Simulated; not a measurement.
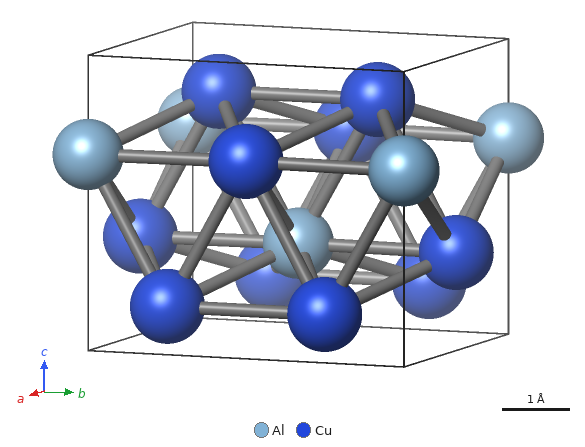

The figure gives a ball-and-stick picture of the atoms, viewed slightly off an axis. The parallelepiped is the simulation cell.

Input for the calculation:
```yaml
crystal:
  lattice:
    - [4.17564084, 0.0, 0.0]
    - [0.0, 5.1183211291, 0.0]
    - [0.0, 0.0, 4.4727201974]
  atoms:
    - { symbol: Al, position: [0.0, 0.0, 0.6642284137] }
    - { symbol: Al, position: [0.5, 0.5, 0.3357715863] }
    - { symbol: Cu, position: [0.0, 0.5, 0.6680840736] }
    - { symbol: Cu, position: [0.5, 0.0, 0.3319159264] }
    - { symbol: Cu, position: [0.0, 0.2510188885, 0.1639074248] }
    - { symbol: Cu, position: [0.0, 0.7489811115, 0.1639074248] }
    - { symbol: Cu, position: [0.5, 0.2489811115, 0.8360925752] }
    - { symbol: Cu, position: [0.5, 0.7510188885, 0.8360925752] }
basis:
  ecutwfc: 420
kpoints:
  mp_grid: { grid: [8, 8, 8] }
hamiltonian:
  xc: pbesol
scf:
  occupations: { method: gaussian, width: 0.15 }
output:
  forces: true
  stress: true
  eigenvalues: true
  write_density: true
  write_potential: true
  elf: true
  volumetric_format: npy
```
Run as:
```sh
dft run input.yaml --threads 2 --pin off --max-ram 5120MiB --backend cpu --events-out ev --progress --plain --runs-dir out
```

Level of theory and settings: DFT PBEsol, scalar-relativistic, plane waves, PAW, a 420 eV plane-wave basis, k-point mesh 8×8×8, Gaussian smearing of 0.15 eV, no spin polarisation.

### What is the electronic character?

No gap: in this calculation bands cross the Fermi level.

### What is the pressure at this volume?

The computed pressure is 0.0 GPa, close to zero.

The structure comes from a structure listed in the Materials Project. Earlier steps of the study, as a rule a relaxation of our own, may have changed the cell and positions, so they can lie some per cent off the listed ones. A calculation with the program used it as input.

Timing: the PBEsol single point behind this (8 atoms in its input) needed 17 s on 2 threads of Intel Xeon 6975P-C (Granite Rapids), with a peak memory of 0.85 GiB. The host was shared, so the time is rough. The program was a development build.
